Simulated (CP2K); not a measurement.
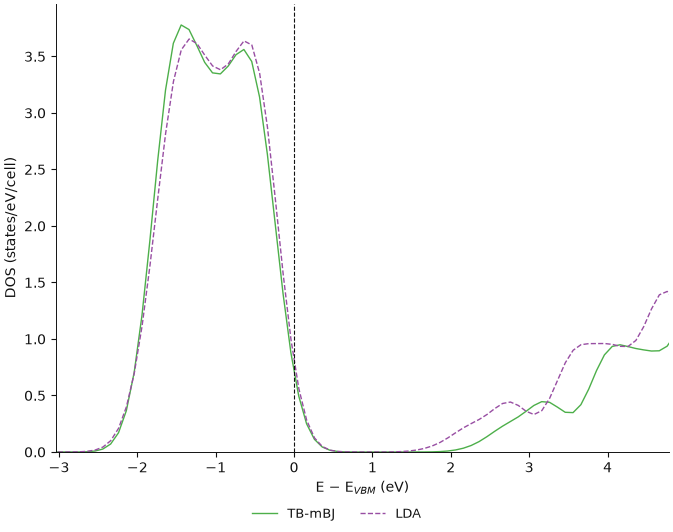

Total densities of states of rocksalt BaO, space group Fm-3m (No. 225), 2 atoms in the primitive cell (cubic a = 5.500 Å), by two methods on the same cell. The DOS curves are built from the levels of the k mesh with Gaussians 0.55 eV wide, which also blur the band edges; ripples of that width can come from the mesh. Each is counted from its own valence-band top.

Question: How do the methods compare?

Answer: TB-mBJ gives a gap of 2.28 eV and LDA gives a gap of 1.79 eV.

Settings. TB-mBJ: POTENTIAL_UZH Ba GTH-PBE-q10, O GTH-PBE-q6; TZVP-MOLOPT-PBE-GTH basis, no spin polarisation, no spin-orbit coupling, 8×8×8 k mesh, Fermi-Dirac smearing of 0.05 eV (CP2K 2026.2). LDA: GTH_POTENTIALS Ba GTH-PADE-q10, O GTH-PADE-q6; TZVP-MOLOPT-PBE-GTH basis, no spin polarisation, no spin-orbit coupling, 8×8×8 k mesh, Fermi-Dirac smearing of 0.01 eV (CP2K 2026.2).

Gaps are the smallest over all k points computed. The basis of atomic orbitals isn't converged, which shifts gaps and empty levels. Spin-orbit coupling is left out, which matters for Ba. TB-mBJ: this is a model potential without an energy functional, so only levels have meaning. TB-mBJ: the potentials were made for another functional. LDA, GGA and most meta-GGA functionals understate gaps.

Wall-clock times with 2 atoms in the input: LDA band structure, 1.8 min; TB-mBJ band structure, 7 min. They ran on one thread of Arm Neoverse V2. Launch command: `OMP_NUM_THREADS=1 cp2k.psmp -i bao_bands.inp -o bao_bands.out`. Each time covers all that its run computed. The hosts were shared with other jobs.
